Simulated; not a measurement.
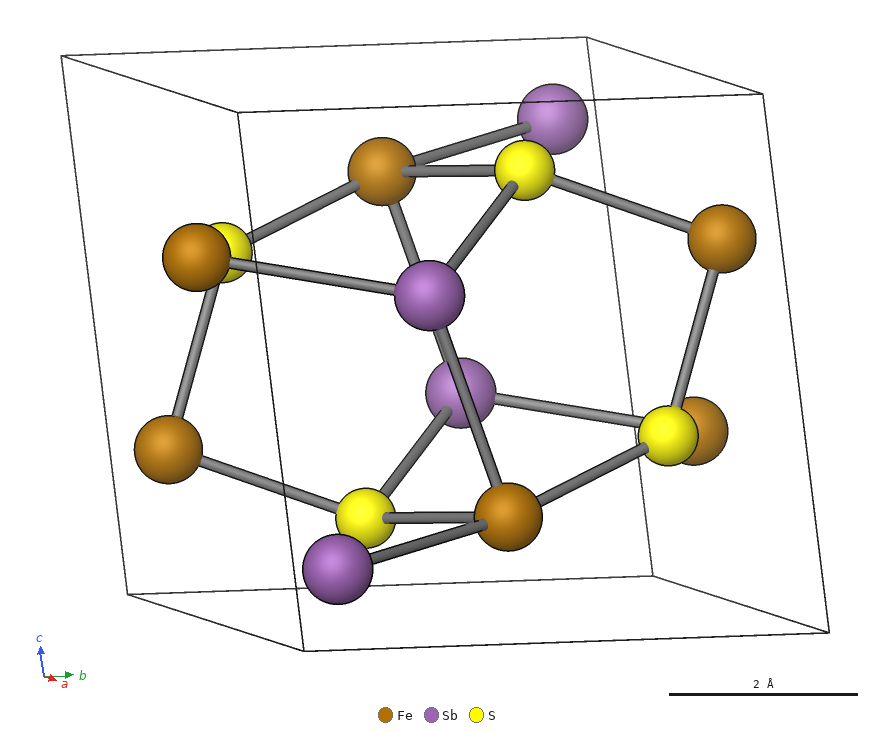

This ball-and-stick model is shown slightly off an axis. One conventional unit cell is outlined, and atoms on its boundary appear in each equivalent place. Cell: a = 6.01 Å, b = 5.92 Å, c = 6.01 Å, α = 90.00°, β = 112.13°, γ = 90.00°.

Provenance: a structure as deposited in the Crystallography Open Database, scaled to 99.3 % of the listed volume; not relaxed. It was run through an electronic-structure code as a DFT input.

Q: Characterise what is shown.

A: Formula: FeSbS. It is primitive monoclinic, space group P2_1/c (No. 14). The cell has 12 atoms, namely 4 Fe, 4 Sb, 4 S. Within bonding distance, the neighbour counts come to Fe 6, Sb 5 and S 4. Some metal-metal contacts may not be counted.

Method used: DFT, PAW plane waves, r2SCAN. It ran with a kinetic-energy cutoff of 500 eV, k-points about 0.23 Å⁻¹ apart, cold smearing of 0.02 eV, no spin polarisation (a spin-restricted run, not always the ground state).

Q: What does the calculation say: metal or gapped?

A: A semiconductor at this level, with a gap of 0.77 eV on the k-mesh.

Q: Predict the Bader charges.

A: Fe +0.35 e; Sb +0.39 e; S -0.74 e.

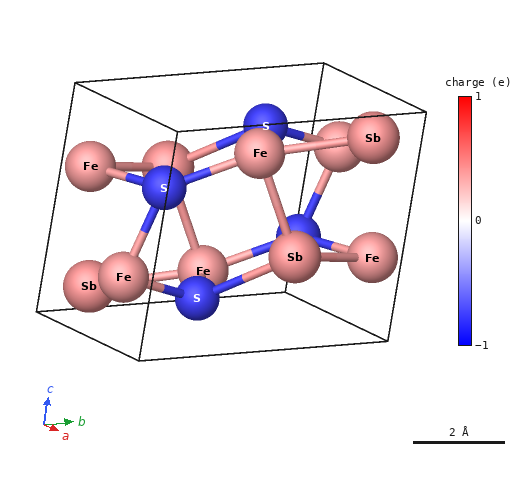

The atoms coloured by those charges. The run's cell of 12 atoms is drawn, so axes and origin can differ from the first picture.

Q: Are forces and stress small enough to call this relaxed?

A: No. The largest force is 0.48 eV/Å, on S. The pressure is -0.5 GPa, so the cell would contract.

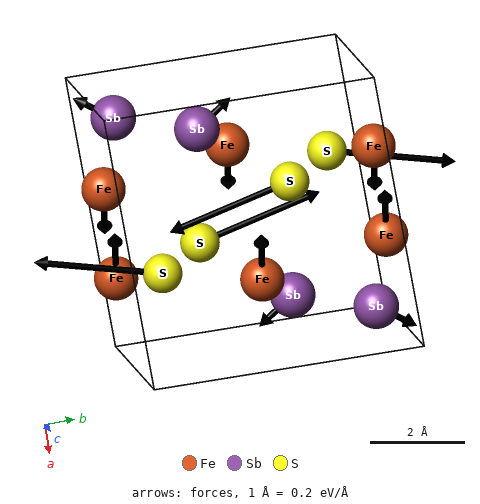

The forces as arrows. The run's cell of 12 atoms is drawn, so axes and origin can differ from the first picture.

Timing: the run behind this (12 atoms in its input) needed 3.7 min on one thread (processor not recorded). The program was a development build.
